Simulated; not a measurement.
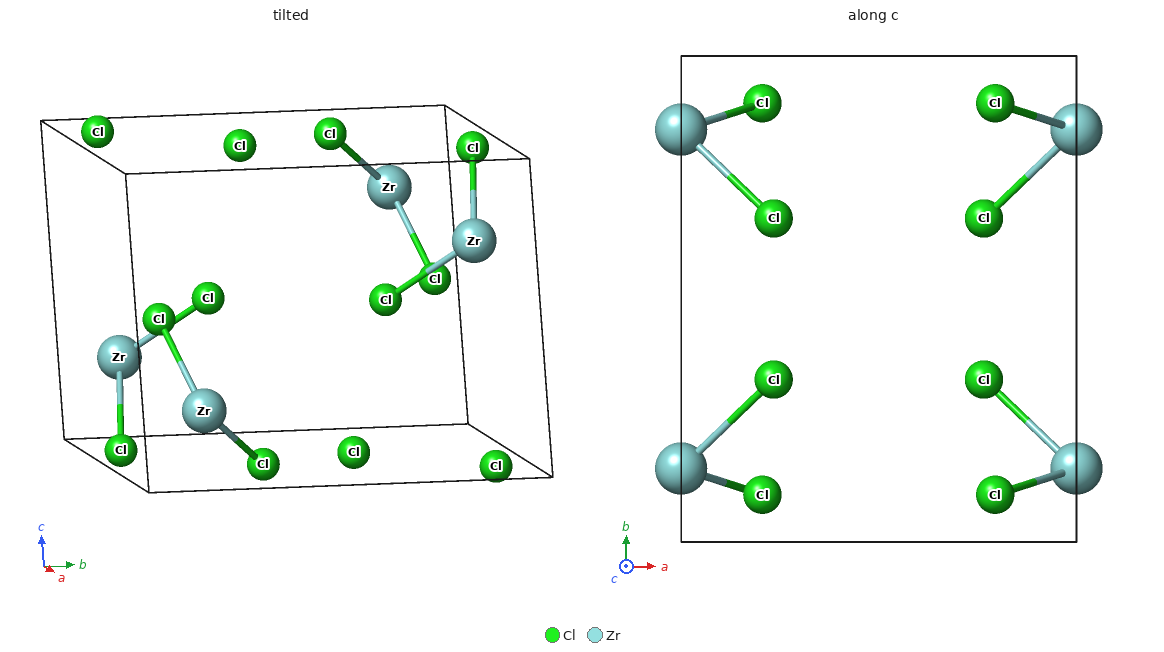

View slightly off an axis and along the c axis, drawn as a ball-and-stick model. One conventional unit cell is framed, with atoms on its boundary repeated. Cell: a = 6.99 Å, b = 8.19 Å, c = 6.36 Å, α = 90.00°, β = 107.71°, γ = 90.00°.

Starting structure: a structure as deposited in the Crystallography Open Database, scaled to 104.5 % of the listed volume. What is shown is the relaxed result from the program, DFT, PAW plane waves, PBE.

### What can be read from this drawing?

The formula is ZrCl4. Space group: P2/c (No. 13). Lattice: primitive monoclinic. In the cell are 2 Zr, 8 Cl, which makes 2 formula units. The Zr atoms are each bonded to six Cl in a distorted octahedral arrangement at about 2.3 to 2.7 Å. Cl takes two kinds of site: 4g with two Zr in a bent arrangement at about 2.5 to 2.7 Å; 4g with one Zr at about 2.3 Å. The bonds build ZrCl4 chains along [001].

Results below were computed with an electronic-structure code, DFT, PAW plane waves, PBE; the settings were a kinetic-energy cutoff of 420 eV, k-points about 0.28 Å⁻¹ apart, Fermi-Dirac smearing of 0.1 eV, no spin polarisation.

### What is the band gap, if any?

An insulator at this level, with a gap of 3.73 eV on the k-mesh.

### How charged are the atoms, by the Bader scheme?

Zr +2.31 e; Cl -0.63 to -0.53 e.

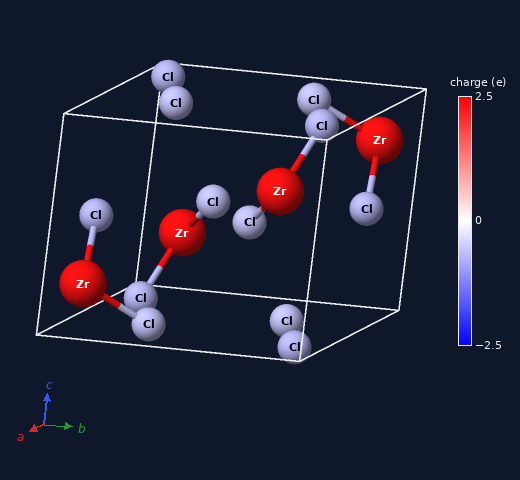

The atoms coloured by those charges. The run's cell of 10 atoms is drawn, so axes and origin can differ from the first picture.

### Is this an equilibrium geometry for the method given?

Yes. All forces vanish to within 0.01 eV/Å. The pressure is 0.0 GPa, close to zero.

Timing: the run behind this (10 atoms in its input) needed 87 s on 2 threads of AMD EPYC 9R45 (Zen 5). Launch command: `dft run input.yaml --threads 2 --pin off --max-ram 3584MiB --backend cpu --events-out ev --progress --plain --runs-dir out`. The host was shared with other jobs. The program was a development build.
